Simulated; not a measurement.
**Run report: GaP, geometry relaxation (part 1 of 3)**

- system: GaP (slab, 24 atoms in the cell)
- method: DFT PBE+D3(BJ), scalar-relativistic, plane waves, PAW, no spin polarisation

The structure derives from an entry of the Crystallography Open Database. The input holds or restrains some coordinates. It belongs to a series of runs on one base structure; here: clean slab, lower planes held.

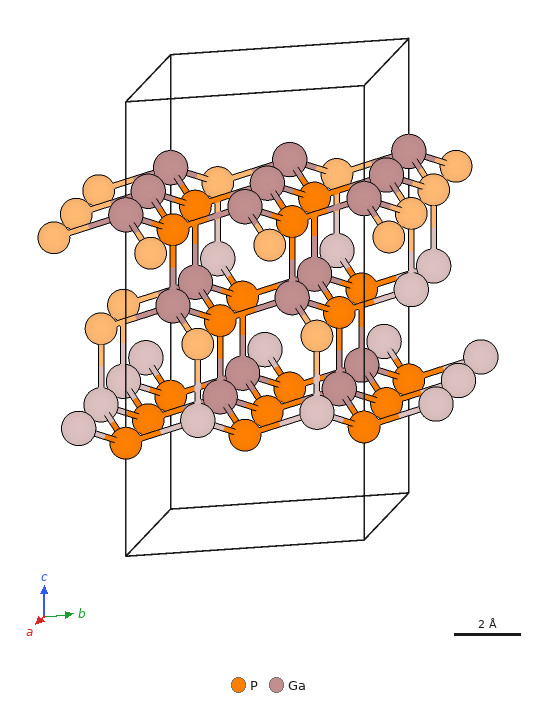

**Figure 1.** The input geometry (ball-and-stick view of the cell of the calculation, with the vacuum cut short, seen slightly off an axis; neighbours outside the cell are drawn fainter). An atom can appear more than once, as a periodic image.

**The input**
```yaml
crystal:
  lattice:
    - [7.701573418, 0.0, 0.0]
    - [-3.850786709, 6.6697582291, 0.0]
    - [0.0, 0.0, 23.074346909]
  atoms:
    - { symbol: P, position: [0.5, 0.0, 0.3467053708] }
    - { symbol: P, position: [0.5, 0.5, 0.3467053708] }
    - { symbol: P, position: [0.0, 0.0, 0.3467053708] }
    - { symbol: P, position: [0.0, 0.5, 0.3467053708] }
    - { symbol: Ga, position: [0.1666666667, 0.8333333333, 0.3807708439] }
    - { symbol: Ga, position: [0.1666666667, 0.3333333333, 0.3807708439] }
    - { symbol: Ga, position: [0.6666666667, 0.8333333333, 0.3807708439] }
    - { symbol: Ga, position: [0.6666666667, 0.3333333333, 0.3807708439] }
    - { symbol: P, position: [0.6666666667, 0.8333333333, 0.4829672634] }
    - { symbol: P, position: [0.6666666667, 0.3333333333, 0.4829672634] }
    - { symbol: P, position: [0.1666666667, 0.8333333333, 0.4829672634] }
    - { symbol: P, position: [0.1666666667, 0.3333333333, 0.4829672634] }
    - { symbol: Ga, position: [0.3333333333, 0.6666666667, 0.5170327366] }
    - { symbol: Ga, position: [0.3333333333, 0.1666666667, 0.5170327366] }
    - { symbol: Ga, position: [0.8333333333, 0.6666666667, 0.5170327366] }
    - { symbol: Ga, position: [0.8333333333, 0.1666666667, 0.5170327366] }
    - { symbol: P, position: [0.8333333333, 0.6666666667, 0.6192291561] }
    - { symbol: P, position: [0.8333333333, 0.1666666667, 0.6192291561] }
    - { symbol: P, position: [0.3333333333, 0.6666666667, 0.6192291561] }
    - { symbol: P, position: [0.3333333333, 0.1666666667, 0.6192291561] }
    - { symbol: Ga, position: [0.5, 0.5, 0.6532946292] }
    - { symbol: Ga, position: [0.5, 0.0, 0.6532946292] }
    - { symbol: Ga, position: [0.0, 0.5, 0.6532946292] }
    - { symbol: Ga, position: [0.0, 0.0, 0.6532946292] }
basis:
  ecutwfc: 420
kpoints:
  mp_grid: { grid: [3, 3, 1] }
hamiltonian:
  xc: pbe
  dispersion: d3bj
scf:
  occupations: { method: gaussian, width: 0.05 }
output:
  forces: true
  eigenvalues: true
  write_density: true
  write_potential: true
  elf: true
  volumetric_format: npy
relax:
  adjacent_minimum: "off"
  f_tol: 0.03
  max_steps: 70
  constraints: [{ sites: [0, 1, 2, 3, 4, 5, 6, 7, 8, 9, 10, 11] }]
efield:
  axis: 3
  dipole_correction: true
  ramp_width: 0.04
```

Run as:
```bash
dft run input.yaml --threads 4 --pin off --max-ram 10240MiB --backend cpu --events-out ev --progress --plain --runs-dir out
```

**Output**
```
Engine: dft, aarch64-unknown-linux-gnu
Pseudopotentials: kind: paw
Pseudopotential: P, paw, valence charge 5, recommended cutoff 420 eV (normal), P.paw
Pseudopotential: Ga, paw, valence charge 13, recommended cutoff 420 eV (normal), Ga.paw
Functional definition: PBE
  parameter kappa = 0.804
  parameter beta = 0.06672455060314922
  exchange = pbe_x(kappa = kappa, mu = beta*pi^2/3)
  correlation = pbe_c(beta = beta)
Crystal: 24 atoms, lattice volume = 1185.275 Å³
Basis set: ecut = 420 eV, 23171 PW (Γ), exchange–correlation on 108×108×320 points (8 copies of the dense FFT grid, shifted against one another)
Bands: 132, of which v1, the nominal top of the filled ones, is band 108 counted from 1 (107 counted from 0)
Symmetry: 24 space group operations
Space group: P3m1 (ITA 156), of the structure as read, at distance tolerance 1.1e-4 Å
k-points: 3 of 9 (time reversal used)
Non-local potential: P, projectors of the file, l = 0: 2, l = 1: 2, l = 2: 2
Non-local potential: Ga, projectors of the file, l = 0: 2, l = 1: 2, l = 2: 3, l = 3: 1
PAW form: soft (Blöchl's): semilocal exchange-correlation on the pseudo side does not see the compensation charge
PAW one-centre angular grid: P, 110 points (default); XC on 64 Gauss nodes
PAW one-centre angular grid: Ga, 590 points (default); XC on 64 Gauss nodes
Initial density: superposition of atomic densities (neutral atoms: chi_scale 0, normalization atom), corrected by the library's trained network
Initial wavefunctions: pseudopotential atomic-orbital guess
Functional: x = pbe(κ = 0.804, μ = 0.2195149727645171), c = pbe(β = 0.06672455060314922)
SCF iter   1: F=—  HF=-54471.699632 eV  |F-HF|=—  |Δ(HF+E_count)|=         —  Δρ=2.67e-3  dr2=6.69e-1  ethr=1.77e-3  p=0.739 e·Å  D=1.13e-1 V/Å  ΔV_dip=-2.60 eV  dr2_dipole=3.67e-1  V_vac-E_F(+/−)=3.44/6.04 eV  ⟨swp⟩=8.7  Hψ=2014  notcnv=0  defer=15
efield: sawtooth ramp at fractional position 0.9800 (placed from the atoms, in the widest stretch of the axis that holds none; the zero of the levels goes with the place), width 0.0400; the density the first Hamiltonian is built on has a dipole p = 0.739 e·Å; the dipole correction subtracts the counter field D = 1.13e-1 V/Å, which shifts the + side's vacuum level by -2.60 eV against the − side's; the planar-averaged density in the ramp window peaks in size at 4.8e-5 e/Å³
preconditioner: auto → LDOS  [insulator: Δε(μ)=0.208 eV  Ē_g=13.313 eV  σ=0.050 eV  W_gap=0.56  n_scr=188 (ndim 8)  ℏωp=15.9 eV  f_vac=0.542  D(μ)=15.95/eV (n_scr^D=64)  ε∞_Penn≈2.4  β→1.0]
SCF iter   2: F=—  HF=-54471.669028 eV  |F-HF|=—  |Δ(HF+E_count)|=   3.06e-2  Δρ=1.13e-3  dr2=4.52e-2  ethr=3.10e-4  p=0.714 e·Å  D=1.09e-1 V/Å  ΔV_dip=-2.51 eV  dr2_dipole=3.03e-4  V_vac-E_F(+/−)=3.45/5.96 eV  ⟨swp⟩=2.3  Hψ=588  notcnv=0  defer=44
SCF iter   3: F=—  HF=-54471.666914 eV  |F-HF|=—  |Δ(HF+E_count)|=   2.11e-3  Δρ=7.96e-4  dr2=4.05e-2  ethr=2.09e-5  p=0.712 e·Å  D=1.09e-1 V/Å  ΔV_dip=-2.51 eV  dr2_dipole=1.71e-2  V_vac-E_F(+/−)=3.48/5.99 eV  ⟨swp⟩=2.0  Hψ=704  notcnv=0  defer=44
SCF iter   4: F=—  HF=-54471.663095 eV  |F-HF|=—  |Δ(HF+E_count)|=   3.82e-3  Δρ=5.07e-4  dr2=6.49e-3  ethr=1.88e-5  p=0.704 e·Å  D=1.08e-1 V/Å  ΔV_dip=-2.48 eV  dr2_dipole=6.67e-5  V_vac-E_F(+/−)=3.50/5.98 eV  ⟨swp⟩=2.0  Hψ=696  notcnv=0  defer=44
SCF iter   5: F=—  HF=-54471.661434 eV  |F-HF|=—  |Δ(HF+E_count)|=   1.66e-3  Δρ=2.00e-4  dr2=2.32e-3  ethr=3.00e-6  p=0.700 e·Å  D=1.07e-1 V/Å  ΔV_dip=-2.46 eV  dr2_dipole=5.68e-4  V_vac-E_F(+/−)=3.52/5.98 eV  ⟨swp⟩=2.0  Hψ=687  notcnv=0  defer=44
SCF iter   6: F=—  HF=-54471.661093 eV  |F-HF|=—  |Δ(HF+E_count)|=   3.41e-4  Δρ=7.39e-5  dr2=2.50e-4  ethr=1.07e-6  p=0.695 e·Å  D=1.06e-1 V/Å  ΔV_dip=-2.45 eV  dr2_dipole=7.15e-5  V_vac-E_F(+/−)=3.53/5.98 eV  ⟨swp⟩=2.0  Hψ=676  notcnv=0  defer=44
SCF iter   7: F=—  HF=-54471.661125 eV  |F-HF|=—  |Δ(HF+E_count)|=   3.19e-5  Δρ=3.15e-5  dr2=4.11e-5  ethr=1.16e-7  p=0.695 e·Å  D=1.06e-1 V/Å  ΔV_dip=-2.45 eV  dr2_dipole=1.28e-5  V_vac-E_F(+/−)=3.54/5.98 eV  ⟨swp⟩=2.0  Hψ=614  notcnv=0  defer=44
SCF iter   8: F=-54471.661130 eV  HF=-54471.661131 eV  |F-HF|=6.27e-7  |Δ(HF+E_count)|=   5.67e-6  Δρ=1.05e-5  dr2=1.97e-6  ethr=1.04e-8  p=0.695 e·Å  D=1.06e-1 V/Å  ΔV_dip=-2.45 eV  dr2_dipole=2.04e-7  V_vac-E_F(+/−)=3.54/5.98 eV  ⟨swp⟩=23.0  Hψ=5009  notcnv=0
SCF 1 converged in 8 iterations: F = -54471.661130 eV  dr2 = 1.97e-6
  greatest PAW one-centre occupation: 0.995 electrons in one spin orbital (limit 2), on the Ga atom at site 23 (counted from 0), in its partial waves of l = 2
relax step   1: F+E_penalty+E_count = -54471.66112989 eV  Δ(F+E_penalty+E_count) = +0.000e0 eV  max|allowed force component| = 8.845e-1 eV/Å  Δτ_max = 0.0000 Å  (8 SCF iters, dr2 threshold 2.25e-5 eV, accepted)
Initial density: handed on by an earlier stage of this run
Initial wavefunctions: those handed on with the density
iter 1 solved again at ethr=3.85e-4 eV; its pass at ethr=3.10e-3 eV (dr2=8.31e-1 eV) is discarded
SCF iter   1: F=—  HF=-54471.839072 eV  |F-HF|=—  |Δ(HF+E_count)|=         —  Δρ=2.08e-3  dr2=7.83e-1  ethr=3.85e-4  p=0.695 e·Å  D=1.06e-1 V/Å  ΔV_dip=-2.45 eV  dr2_dipole=4.40e-1  V_vac-E_F(+/−)=3.46/5.90 eV  ⟨swp⟩=2.0  Hψ=1014  notcnv=0  defer=45
efield: sawtooth ramp at fractional position 0.9800 (handed on by an earlier solve), width 0.0400; the density the first Hamiltonian is built on has a dipole p = 0.695 e·Å; the dipole correction subtracts the counter field D = 1.06e-1 V/Å, which shifts the + side's vacuum level by -2.45 eV against the − side's; the planar-averaged density in the ramp window peaks in size at 4.2e-6 e/Å³
preconditioner: auto → LDOS  [insulator: Δε(μ)=0.085 eV  Ē_g=13.329 eV  σ=0.050 eV  W_gap=0.59  n_scr=188 (ndim 8)  ℏωp=15.9 eV  f_vac=0.544  D(μ)=10.31/eV (n_scr^D=50)  ε∞_Penn≈2.4  β→1.0]
SCF iter   2: F=—  HF=-54471.827953 eV  |F-HF|=—  |Δ(HF+E_count)|=   1.11e-2  Δρ=1.45e-3  dr2=4.77e-1  ethr=3.63e-4  p=0.755 e·Å  D=1.15e-1 V/Å  ΔV_dip=-2.66 eV  dr2_dipole=2.79e-1  V_vac-E_F(+/−)=3.41/6.07 eV  ⟨swp⟩=2.7  Hψ=400  notcnv=0  defer=45
SCF iter   3: F=—  HF=-54471.816451 eV  |F-HF|=—  |Δ(HF+E_count)|=   1.15e-2  Δρ=2.50e-4  dr2=1.46e-2  ethr=2.21e-4  p=0.725 e·Å  D=1.11e-1 V/Å  ΔV_dip=-2.56 eV  dr2_dipole=7.15e-3  V_vac-E_F(+/−)=3.44/6.00 eV  ⟨swp⟩=1.3  Hψ=378  notcnv=0  defer=45
SCF iter   4: F=—  HF=-54471.815648 eV  |F-HF|=—  |Δ(HF+E_count)|=   8.03e-4  Δρ=7.11e-5  dr2=1.31e-4  ethr=6.75e-6  p=0.727 e·Å  D=1.11e-1 V/Å  ΔV_dip=-2.56 eV  dr2_dipole=2.03e-5  V_vac-E_F(+/−)=3.44/6.00 eV  ⟨swp⟩=2.0  Hψ=475  notcnv=0  defer=45
SCF iter   5: F=—  HF=-54471.815616 eV  |F-HF|=—  |Δ(HF+E_count)|=   3.25e-5  Δρ=4.47e-5  dr2=6.09e-5  ethr=6.07e-8  p=0.726 e·Å  D=1.11e-1 V/Å  ΔV_dip=-2.56 eV  dr2_dipole=2.91e-5  V_vac-E_F(+/−)=3.45/6.00 eV  ⟨swp⟩=2.0  Hψ=679  notcnv=0  defer=45
SCF iter   6: F=-54471.815578 eV  HF=-54471.815606 eV  |F-HF|=2.86e-5  |Δ(HF+E_count)|=   9.54e-6  Δρ=1.54e-5  dr2=2.31e-5  ethr=2.26e-8  p=0.725 e·Å  D=1.11e-1 V/Å  ΔV_dip=-2.55 eV  dr2_dipole=9.78e-6  V_vac-E_F(+/−)=3.45/6.00 eV  ⟨swp⟩=20.7  Hψ=4992  notcnv=0
SCF 2 converged in 6 iterations: F = -54471.815578 eV  dr2 = 2.31e-5
  greatest PAW one-centre occupation: 0.994 electrons in one spin orbital (limit 2), on the Ga atom at site 23 (counted from 0), in its partial waves of l = 2
relax step   2: F+E_penalty+E_count = -54471.81557771 eV  Δ(F+E_penalty+E_count) = -1.544e-1 eV  max|allowed force component| = 4.516e-1 eV/Å  Δτ_max = 0.0344 Å  (6 SCF iters, dr2 threshold 4.89e-5 eV, accepted)
iter 1 solved again at ethr=2.01e-4 eV; its pass at ethr=3.10e-3 eV (dr2=4.34e-1 eV) is discarded
SCF iter   1: F=—  HF=-54471.892530 eV  |F-HF|=—  |Δ(HF+E_count)|=         —  Δρ=1.74e-3  dr2=3.97e-1  ethr=2.01e-4  p=0.725 e·Å  D=1.11e-1 V/Å  ΔV_dip=-2.55 eV  dr2_dipole=1.98e-1  V_vac-E_F(+/−)=3.39/5.95 eV  ⟨swp⟩=2.0  Hψ=1066  notcnv=0  defer=45
efield: sawtooth ramp at fractional position 0.9800 (handed on by an earlier solve), width 0.0400; the density the first Hamiltonian is built on has a dipole p = 0.725 e·Å; the dipole correction subtracts the counter field D = 1.11e-1 V/Å, which shifts the + side's vacuum level by -2.55 eV against the − side's; the planar-averaged density in the ramp window peaks in size at 6.1e-6 e/Å³
preconditioner: auto → LDOS  [insulator: Δε(μ)=0.090 eV  Ē_g=13.318 eV  σ=0.050 eV  W_gap=0.60  n_scr=188 (ndim 8)  ℏωp=15.9 eV  f_vac=0.543  D(μ)=9.67/eV (n_scr^D=38)  ε∞_Penn≈2.4  β→1.0]
SCF iter   2: F=—  HF=-54471.884308 eV  |F-HF|=—  |Δ(HF+E_count)|=   8.22e-3  Δρ=1.07e-3  dr2=1.79e-1  ethr=1.84e-4  p=0.769 e·Å  D=1.17e-1 V/Å  ΔV_dip=-2.71 eV  dr2_dipole=9.65e-2  V_vac-E_F(+/−)=3.35/6.06 eV  ⟨swp⟩=2.3  Hψ=444  notcnv=0  defer=45
SCF iter   3: F=—  HF=-54471.878126 eV  |F-HF|=—  |Δ(HF+E_count)|=   6.18e-3  Δρ=2.11e-4  dr2=6.37e-3  ethr=8.29e-5  p=0.749 e·Å  D=1.14e-1 V/Å  ΔV_dip=-2.64 eV  dr2_dipole=2.36e-3  V_vac-E_F(+/−)=3.37/6.01 eV  ⟨swp⟩=2.0  Hψ=356  notcnv=0  defer=45
SCF iter   4: F=—  HF=-54471.877676 eV  |F-HF|=—  |Δ(HF+E_count)|=   4.50e-4  Δρ=9.85e-5  dr2=3.84e-4  ethr=2.95e-6  p=0.750 e·Å  D=1.15e-1 V/Å  ΔV_dip=-2.64 eV  dr2_dipole=8.06e-5  V_vac-E_F(+/−)=3.38/6.02 eV  ⟨swp⟩=2.0  Hψ=626  notcnv=0  defer=45
SCF iter   5: F=—  HF=-54471.877612 eV  |F-HF|=—  |Δ(HF+E_count)|=   6.45e-5  Δρ=4.70e-5  dr2=1.36e-4  ethr=1.78e-7  p=0.750 e·Å  D=1.15e-1 V/Å  ΔV_dip=-2.64 eV  dr2_dipole=5.15e-5  V_vac-E_F(+/−)=3.38/6.02 eV  ⟨swp⟩=2.0  Hψ=679  notcnv=0  defer=45
SCF iter   6: F=—  HF=-54471.877601 eV  |F-HF|=—  |Δ(HF+E_count)|=   1.07e-5  Δρ=2.35e-5  dr2=4.41e-5  ethr=6.31e-8  p=0.749 e·Å  D=1.14e-1 V/Å  ΔV_dip=-2.64 eV  dr2_dipole=1.93e-5  V_vac-E_F(+/−)=3.38/6.02 eV  ⟨swp⟩=2.0  Hψ=678  notcnv=0  defer=45
SCF iter   7: F=-54471.877595 eV  HF=-54471.877596 eV  |F-HF|=8.85e-7  |Δ(HF+E_count)|=   4.70e-6  Δρ=8.93e-6  dr2=2.74e-6  ethr=5.90e-9  p=0.748 e·Å  D=1.14e-1 V/Å  ΔV_dip=-2.64 eV  dr2_dipole=2.61e-9  V_vac-E_F(+/−)=3.38/6.02 eV  ⟨swp⟩=19.3  Hψ=4627  notcnv=0
SCF 3 converged in 7 iterations: F = -54471.877595 eV  dr2 = 2.74e-6
relax step   3: F+E_penalty+E_count = -54471.87759540 eV  Δ(F+E_penalty+E_count) = -6.202e-2 eV  max|allowed force component| = 4.847e-2 eV/Å  Δτ_max = 0.0486 Å  (7 SCF iters, dr2 threshold 1.27e-5 eV, accepted)
```

Timing: a run of the PBE+D3(BJ) relaxation behind this (24 atoms in its input) took 60 s of wall time on 4 threads of Arm Neoverse V2, with a peak memory of 2.2 GiB. The host was shared with other jobs. The program was a development build.
